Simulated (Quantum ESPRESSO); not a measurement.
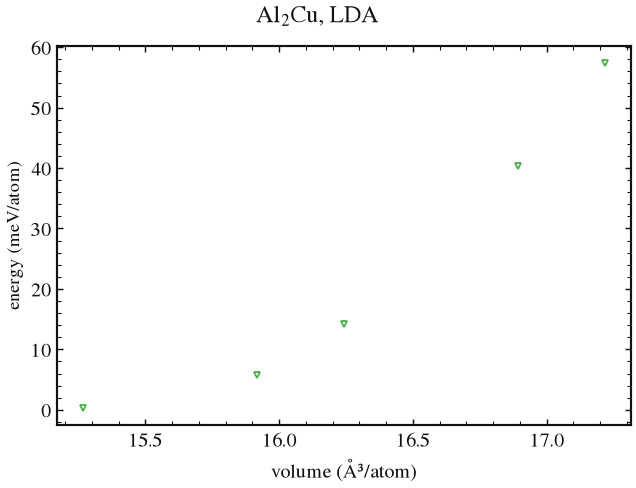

The picture above shows the energy against volume for Al₂Cu, space group P4/mmm (No. 123).

Cell as given: a = 4.105 Å, b = 4.105 Å, c = 2.891 Å, α = 90.00°, β = 90.00°, γ = 90.00°; 3 atoms.

Computed with Quantum ESPRESSO 7.5: plane-wave DFT, no spin polarisation; energies at scaled volumes of the given cell, shape and fractions fixed, counted from the fit's minimum, third-order Birch-Murnaghan fit. Level: LDA.

```csv
setting,value
k mesh,7×7×9
occupations,Fermi–Dirac
smearing width,0.05 eV
potentials,GBRV 1.5 LDA
wave cutoff,761.9 eV
density cutoff,6095 eV
```

The points at volume 15.59 Å³/atom and 16.57 Å³/atom are left out of the plot. What values does the calculation give there?

```tsv
volume (Å³/atom)	energy (meV/atom)
15.59	0.92
16.57	25.82
```

Keep in mind: shape and atomic fractions are frozen while scaling, which makes layered, chain and framework solids too stiff.

Time and hardware: the LDA equation of state behind this (3 atoms in its input) took 2.9 min (wall time) on 2 MPI ranks of Arm Neoverse V2. Launch command: `OMP_NUM_THREADS=1 mpirun -n 2 pw.x -nk 2 -in pw.in > pw.out`. The host was shared with other jobs, which can slow a run.
